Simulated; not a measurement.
# Run report: TmCuSe2, density-of-states calculation (part 2 of 2)

The same run, continued: TmCuSe2 (Cm, 4 atoms in the cell); DFT PBE, scalar-relativistic, plane waves, PAW, no spin polarisation; cutoff 420 eV, 4×4×2 k-mesh, Gaussian smearing of 0.05 eV. The structure derives from a Materials Project entry. It belongs to a series of runs on one base structure; here: no spin, no U: the state that is screened.

Geometry of the input (Å; fractional positions):
```
4.0527  0.0000  -0.0000
-2.0263  3.4783  0.0049
-0.0000  0.0090  6.3591
Cu 0.6683  0.3367  0.1877
Se 0.3331  0.6662  0.0735
Se 0.6653  0.3306  0.5615
Tm -0.0001  -0.0002  0.7983
```

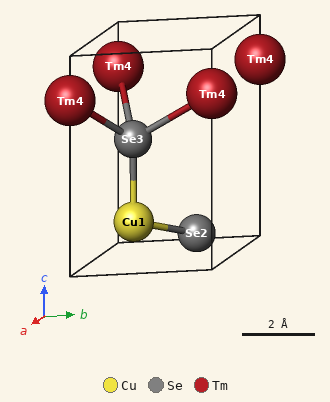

The structure as given in the input (ball-and-stick view of the cell of the calculation, seen slightly off an axis; atoms are numbered from 1 in the order of the input). An atom can appear more than once, as a periodic image.

Output, continued:
```
  k-point 1: bands = ["-101.7129", "-59.1064", "-59.1050", "-59.1005", "-38.9914", "-37.2641", "-37.2640", "-37.2221", "-37.2210", "-37.2061", "-36.2846", "-36.2718", "-36.2707", "-36.2341", "-36.2340", "-12.4008", "-12.2678", "-12.2657", "-3.0808", "-1.9230", "6.1375", "6.4965", "6.5342", "7.0467", "7.9250", "7.9300", "9.1981", "9.2294", "9.3093", "9.8016", "9.8214", "10.2285", "10.2322", "10.2347", "10.2469", "10.3120", "10.6221", "10.6501", "12.5693", "13.8450", "13.9062", "14.8827", "16.2510", "16.4806", "16.5313", "17.4510", "17.7165", "17.7524", "19.3056", "21.0192", "21.0966", "21.3690", "22.2026", "22.3023", "25.5163", "26.8597", "26.9787", "27.1411", "28.2122", "28.2347", "28.6366", "28.9506", "29.3136"]
  k-point 2: bands = ["-101.7129", "-59.1064", "-59.1051", "-59.1005", "-38.9894", "-37.2641", "-37.2639", "-37.2221", "-37.2210", "-37.2060", "-36.2845", "-36.2716", "-36.2707", "-36.2339", "-36.2338", "-12.3758", "-12.3584", "-12.2875", "-2.8999", "-1.6341", "5.7738", "6.1752", "6.5704", "7.3175", "7.7259", "7.9299", "8.2636", "8.8977", "8.9481", "9.6583", "9.6586", "10.1944", "10.2107", "10.2357", "10.2545", "10.3169", "10.4310", "10.4907", "12.7761", "14.0144", "15.0266", "15.4331", "15.9916", "16.3452", "16.8172", "17.8506", "18.6812", "19.5156", "20.0143", "20.5270", "21.0652", "22.0391", "23.2906", "23.3812", "25.1333", "25.5245", "25.9299", "26.9566", "27.8437", "27.9639", "28.4418", "29.4786", "30.1126"]
  k-point 13: bands = ["-101.7129", "-59.1065", "-59.1050", "-59.1005", "-38.9877", "-37.2640", "-37.2639", "-37.2220", "-37.2210", "-37.2059", "-36.2845", "-36.2717", "-36.2703", "-36.2339", "-36.2337", "-12.4142", "-12.3510", "-12.3387", "-2.5728", "-1.5319", "5.1034", "6.2159", "6.7227", "7.0804", "7.7857", "8.0260", "8.1015", "8.4876", "8.9323", "9.1195", "9.4272", "10.1534", "10.1568", "10.1759", "10.2466", "10.2605", "10.3164", "10.3363", "13.4988", "14.2572", "15.2522", "15.8882", "16.1657", "16.4512", "17.5806", "18.0045", "18.5891", "19.5165", "19.8425", "21.1876", "22.1978", "22.8139", "23.5084", "24.2470", "24.9844", "25.4248", "26.6941", "27.2948", "27.9380", "28.4807", "28.9808", "29.0534", "29.9882"]
--- Löwdin populations: 4 sites ---
  site symbol       q [e]
     0     Cu     18.3027
     1     Se     16.2933
     2     Se     16.1761
     3     Tm     23.0404
  spilling = 0.002534 (of n_electrons = 74.000000)
--- Occupation matrices: 1 shell (Löwdin-built; ε = 2.00e-2, provisional) ---
  Tm3 f_4F: site group Cs (m)
  Tm3 f_4F -      Tr n = 6.3481  λ = 0.844 0.846 0.889 0.920 0.937 0.956 0.957  [2× z(x2-y2) 0.36 (T1u 0.98) A'(0.50) | z3 0.51 (T1u 1.00) A'(1.00) | 4× x(x2-3y2) 0.25 (T2u 0.74) A'(0.50)]
  Tr n, λ and their labels are of the run-group-symmetrised matrices; stabiliser: 4 of 4 elements of G0×{1,Θ} (closed), max defect 6.9e-15 at τ = 4.2e-3
```

File populations.tsv:
```
# site	symbol	l	j	q
# orbitals = lowdin
# n_electrons = 74.000000
# spilling = 0.002534
# projection_atom_Tm: [Kr 4d10] 4f13 5s2 5p6 5d0 6s2
0	Cu	0_3S	-	1.994035
0	Cu	0_4S	-	0.571790
0	Cu	1_3P	-	5.997989
0	Cu	2_3D	-	9.738899
1	Se	0_4S	-	1.682545
1	Se	1_4P	-	4.610814
1	Se	2_3D	-	9.999905
2	Se	0_4S	-	1.653429
2	Se	1_4P	-	4.522761
2	Se	2_3D	-	9.999906
3	Tm	0_5S	-	1.959766
3	Tm	0_6S	-	0.432728
3	Tm	1_5P	-	5.987186
3	Tm	2_5D	-	1.964580
3	Tm	3_4F	-	12.696125
```

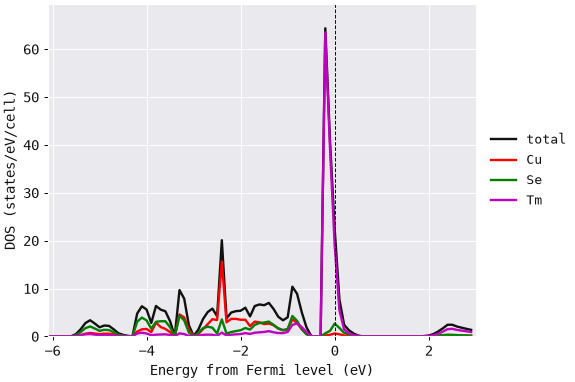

Density of states (projected on Löwdin-orthogonalised atomic shells), with energies from the Fermi level. There are states at the Fermi level: a metal at this level of theory.

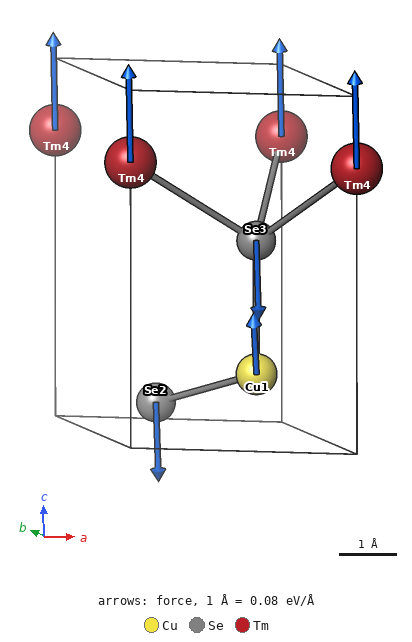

Forces on the atoms as blue arrows (ball-and-stick view of the cell of the calculation, seen slightly off an axis; atoms are numbered from 1 in the order of the input). The largest act on Tm4 (0.14 eV/Å); Se2, Se3 (0.12 eV/Å); Cu1 (0.09 eV/Å). 

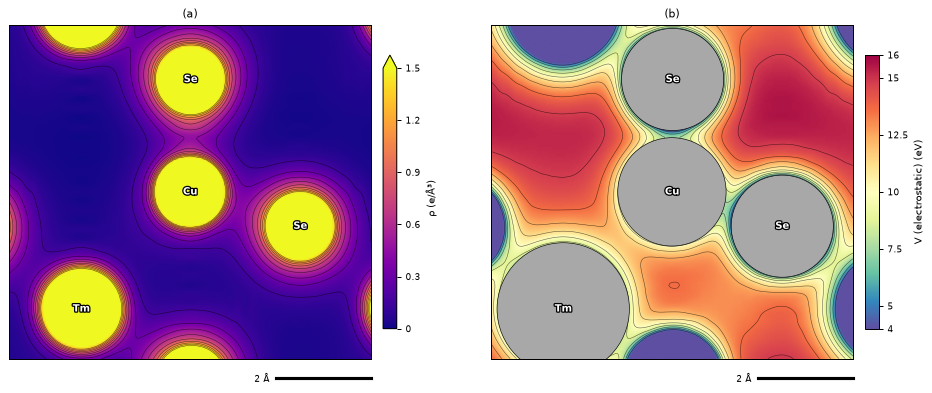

(a) valence charge density (pseudo); (b) electrostatic potential (local pseudopotential plus Hartree) felt by an electron on the (010) plane of the conventional cell. Grey discs, where drawn, cover atomic cores. Atoms in the plane: Cu, Se and Tm. Cu–Se (2.38 Å): ρ at the midpoint is about 0.47 e/Å³. Cu–Se (2.44 Å): ρ is about 0.44 e/Å³ halfway. Away from the nuclei the density in this plane falls to 0.007 e/Å³ at its lowest. Outside the cores the potential energy rises away from the atoms and is highest about 2.3 Å from the nearest atoms; outside the discs it spans about 11 eV, and its zero is arbitrary. The fields are those of the smooth PAW valence density.

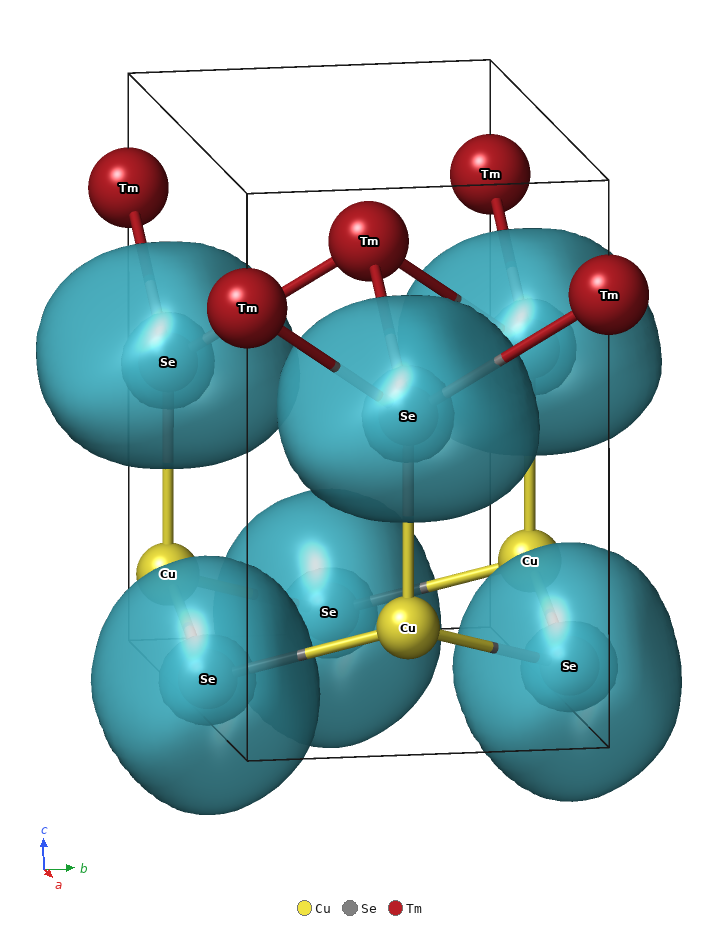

Isosurface of the electron localisation function at 0.6 (cyan), seen slightly off an axis. Only the valence region is drawn (cores and ρ < 0.01 e/Å³ removed). Sticks mark near contacts. The outline is the cell set on symmetry axes. Values along the shortest contacts: Cu–Se (2.38 Å): the ELF is about 0.50 at the midpoint (a polar contact without a shared pair, in a metal). Tm–Se (2.77 Å): the ELF is about 0.35 at the midpoint; no shared pair; the contact is polar.

Key numbers:

| quantity | value |
| --- | --- |
| outcome | converged |
| space group (tolerance 0.01 Å) | Cm (8) |
| electrons treated | 74 |
| free energy | −30478.7650 eV |
| Fermi energy | 10.385 eV |
| gap on the k-point mesh | none (metallic) |
| pressure | 2.07 GPa |
| largest force (length of the vector) | 0.143 eV/Å |
| wall time | 3.2 s (CPU time 11 s) |
| peak memory | 0.42 GiB |

Remarks:

The program warns: the structure was made exactly symmetric. The f shell of Tm is treated without spin polarisation, U or a localised state, so a metallic result may be an artefact of the set-up. The k-point mesh is coarse for a cell of this size, so the results may not be converged.

Hardware used: 4 threads of Arm Neoverse V2. The host was shared with other jobs. The program was a development build.
